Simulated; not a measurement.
AlRu: several calculations on one system

### Relaxation

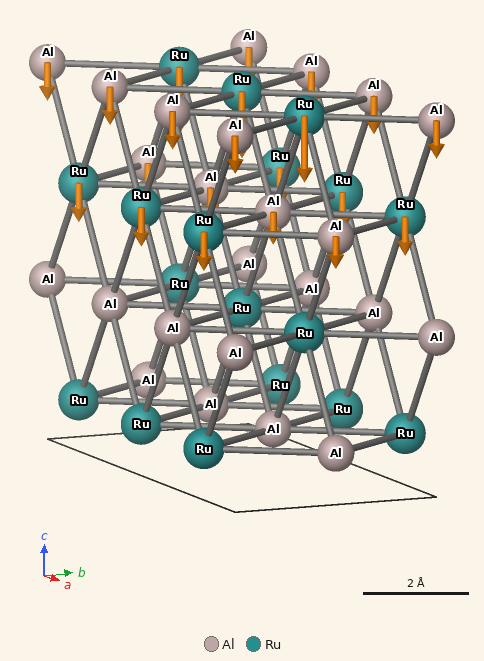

A constrained relaxation of a slab of composition AlRu (cut from the Pm-3m phase). The starting structure is drawn; orange arrows show the displacements, 30 times their true length.

A ball-and-stick model of the 3 × 1 repeat of the cell, outlined in the plane, without the vacuum, seen slightly off an axis.

Case: clean slab, lower half held. The slab is the (1 1 0) face of AlRu. 4 atoms are held fixed.

Method: DFT PBEsol, scalar-relativistic, plane waves, PAW. Settings: plane-wave cutoff 420 eV; k-point mesh 10 × 7 × 1; occupations gaussian; smearing width 0.1 eV; no spin polarisation; dipole correction; atoms relaxed in a fixed cell; force threshold 0.03 eV/Å; at most 70 steps.

> Atoms of which element are displaced furthest, and by how much?

Ruthenium: up to 0.043 Å, against 0.025 Å for aluminium.

> What happened in the run?

The atom that moves furthest is a Ru atom (0.043 Å along the normal (−c)). Largest moves by element: Ru 0.043 Å, Al 0.025 Å. The cell stays as it was. Some distances before and after: Al–Ru 2.578 → 2.560 Å. Over 1 accepted move (2 points after the start) the energy falls by 5.0 meV per cell of the calculation. The largest force component left free by the constraints goes from 0.17 to 0.03 eV/Å. 1 step only repeated the SCF at the same geometry.

### Relaxation

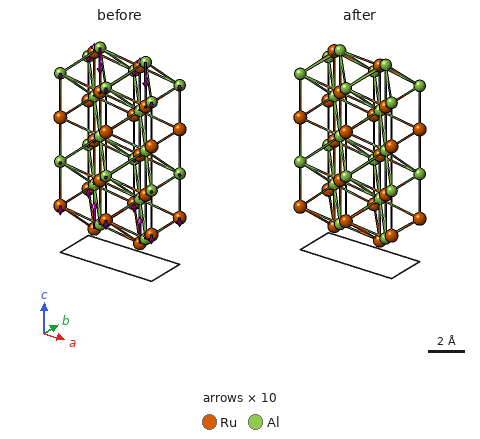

The structure of a slab of composition AlRu (cut from the Pm-3m phase) before (left) and after (right) a relaxation, at one scale. The purple arrows give the displacements, magnified 10 times.

A ball-and-stick model of the 2 × 1 repeat of the cell, outlined in the plane, without the vacuum, seen slightly off an axis.

Case: (1 1 1) slab, atoms relaxed. The slab is the (1 1 1) face of AlRu.

All numbers below come from an electronic-structure code, DFT r2SCAN, scalar-relativistic, plane waves, PAW.

The input:
```yaml
crystal:
  lattice:
    - [4.2180678883, 0.0, 0.0]
    - [-2.1090339442, 3.6529539462, 0.0]
    - [0.0, 0.0, 26.1931235291]
  atoms:
    - { symbol: Ru, position: [0.3333333333, 0.6666666667, 0.2863346936] }
    - { symbol: Al, position: [0.6666666667, 0.3333333333, 0.3192062792] }
    - { symbol: Ru, position: [0.0, 0.0, 0.3520778648] }
    - { symbol: Al, position: [0.3333333333, 0.6666666667, 0.3849494504] }
    - { symbol: Ru, position: [0.6666666667, 0.3333333333, 0.417821036] }
    - { symbol: Al, position: [0.0, 0.0, 0.4506926216] }
    - { symbol: Ru, position: [0.3333333333, 0.6666666667, 0.4835642072] }
    - { symbol: Al, position: [0.6666666667, 0.3333333333, 0.5164357928] }
    - { symbol: Ru, position: [0.0, 0.0, 0.5493073784] }
    - { symbol: Al, position: [0.3333333333, 0.6666666667, 0.582178964] }
    - { symbol: Ru, position: [0.6666666667, 0.3333333333, 0.6150505496] }
    - { symbol: Al, position: [0.0, 0.0, 0.6479221352] }
    - { symbol: Ru, position: [0.3333333333, 0.6666666667, 0.6807937208] }
    - { symbol: Al, position: [0.6666666667, 0.3333333333, 0.7136653064] }
basis:
  ecutwfc: 500
kpoints:
  mp_grid: { grid: [9, 9, 1] }
hamiltonian:
  xc: r2scan
scf:
  occupations: { method: gaussian, width: 0.1 }
output:
  forces: true
  eigenvalues: true
  write_density: true
  write_potential: true
  elf: true
  volumetric_format: npy
relax:
  adjacent_minimum: "off"
  f_tol: 0.02
  max_steps: 60
efield:
  axis: 3
  dipole_correction: true
  ramp_width: 0.04
```

Run as
```bash
dft run input.yaml --threads 2 --pin off --max-ram 5120MiB --backend cpu --events-out ev --progress --plain --runs-dir out
```

Describe what moved and what it gained.

Answer. The energy falls by 0.178 eV per cell of the calculation in 3 accepted moves (4 points after the start). The largest force component goes from 1.1 to 0.016 eV/Å. 1 step only repeated the SCF at the same geometry. The atom that moves furthest relative to the layer's centre is Ru1 (0.16 Å along the normal (+c)). Largest moves by element: Ru 0.16 Å, Al 0.16 Å. The cell doesn't change. Near-neighbour distances that change, for instance: Ru11–Al14 2.583 → 2.442 Å, Ru1–Al4 2.583 → 2.454 Å, Ru1–Ru3 2.983 → 2.863 Å, Al12–Al14 2.983 → 2.915 Å. Cost: 2.1 min on 2 threads of Intel(R) Xeon(R) 6975P-C (Granite Rapids) (shared host), peak memory 1.8 GiB.

### A change

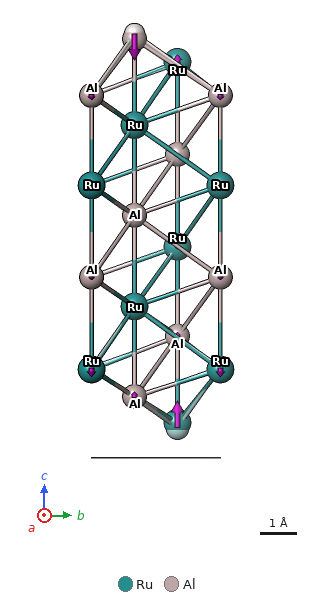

A (1 1 1) slab of AlRu as cut from the relaxed bulk, drawn pale, and a changed version of it, drawn solid. The purple arrows show how the atoms are displaced, magnified 5 times. A ball-and-stick model of the 2 × 1 repeat of the cell, outlined in the plane, without the vacuum, seen along the a axis.

Method: DFT r2SCAN, scalar-relativistic, plane waves, PAW. (plane-wave cutoff 500 eV; occupations gaussian; smearing width 0.1 eV; no spin polarisation) The k-mesh is chosen for each cell (9×9×20, 9×9×1).

Describe the change and its computed effect.

The atoms of the slab are relaxed at the bulk's in-plane cell. The surface energy (mean of the two faces) falls from 3.18 to 3.09 J/m². The top spacing, between the Al and Ru planes, goes from 0.86 to 0.65 Å (−24.6 %), the bottom one (Ru to Al) from 0.86 to 0.74 Å (−14.1 %). The cell doesn't change. The atom that moves furthest relative to the layer's centre is a Ru atom (0.16 Å along the normal (+c)). By element the largest moves are Ru 0.16 Å, Al 0.16 Å. Near-neighbour distances before and after: Al–Ru 2.583 → 2.442 to 2.623 Å, Ru–Ru 2.983 → 2.863 to 3.024 Å, Al–Al 2.983 → 2.915 to 3.002 Å.
